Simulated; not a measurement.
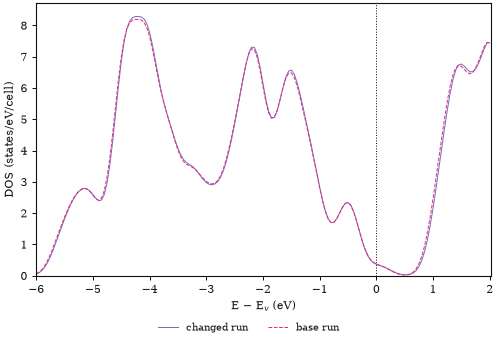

Densities of states of two runs on TiIN, space group Pmmn, 6 atoms in the cell, each from its own valence-band top, built from the levels of each run's k mesh with Gaussians 0.4 eV wide, which blur the band edges.

Input of the base run:

```
crystal:
  lattice:
    - [3.935105, 0.0, 0.0]
    - [0.0, 3.509742, 0.0]
    - [0.0, 0.0, 8.941605]
  atoms:
    - { symbol: "N", position: [0.0, 0.0, 0.97] }
    - { symbol: "N", position: [0.5, 0.5, 0.03] }
    - { symbol: Ti, position: [0.0, 0.5, 0.08] }
    - { symbol: Ti, position: [0.5, 0.0, 0.92] }
    - { symbol: I, position: [0.0, 0.0, 0.315] }
    - { symbol: I, position: [0.5, 0.5, 0.685] }
  symmetry: { tolerance: 0.0003 }
kpoints:
  mp_grid: { grid: [5, 5, 2], shift: [0, 0, 0] }
magnetization:
  spin_polarized: false
scf:
  occupations: { method: fermi_dirac }
hamiltonian:
  pseudopotentials: { kind: paw }
  xc: pbe
basis:
  ecutwfc: 420
output:
  forces: true
  stress: true
  eigenvalues: true
```

Run as:
```bash
dft run input.yaml --threads 1 --pin off --max-ram 2560MiB --backend cpu --events-out ev --progress --plain --runs-dir out
```

The second run changes hamiltonian.xc from pbe to revpbe.

**What does the change do to the electronic structure?**

Almost nothing at this scale: the two curves lie nearly on top of each other. The base run has a gap of 0.10 eV on its mesh; the changed run has a gap of 0.12 eV on its mesh.

On the base run: The atoms aren't at rest in this cell (largest force 0.9 eV/Å), so the relaxed material can differ. Spin-orbit coupling is left out, which matters for I.

Run times: of two timed runs behind this (inputs of 6 atoms), the shorter needed 6 s of wall time and the longer 6.2 s, on one thread of Arm Neoverse V1. The hosts were shared, and the program was a development build.
